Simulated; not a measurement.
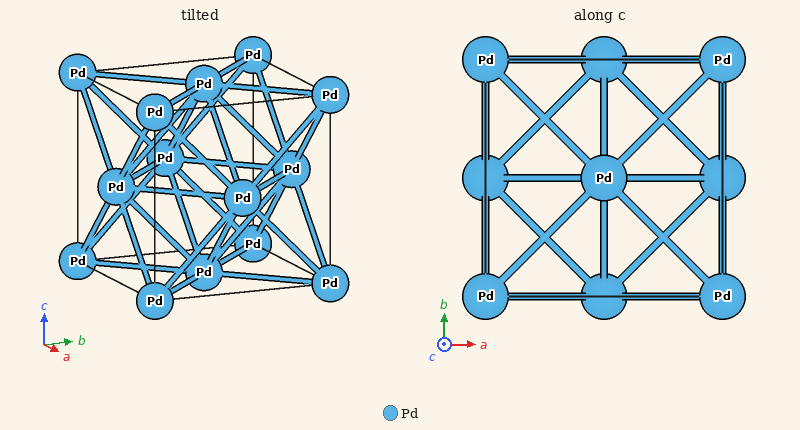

An orthographic ball-and-stick view of the structure, slightly off an axis and along the c axis. Lines trace the edges of the drawn cell (a repeat of the simulation cell).

Cell dimensions are a = 3.85 Å, b = 3.85 Å, c = 3.89 Å, α = 90.00°, β = 90.00°, γ = 90.00°.

How many atoms make up the cell?

4 (palladium), counting shared atoms by their share.

Is the bonded network molecular, chain-like, layered or three-dimensional?

The bonds build a three-dimensional framework.

What pseudo-symmetry does the cell have?

Strictly the space group is I4/mmm (No. 139, within 0.01 Å). It is a distorted form of a face-centred cubic structure, space group Fm-3m (No. 225) within 0.25 Å: face-centred cubic (Cu type).

The cell started as a structure as deposited in the Crystallography Open Database. The cell was then strained or its atoms displaced on purpose. An electronic-structure calculation with the program was run on it.

Cost: a run of the calculation behind this needed 6.4 s of wall time on one thread of Arm Neoverse V2, with a peak memory of 0.39 GiB. The host was shared with other jobs. The program was a development build.
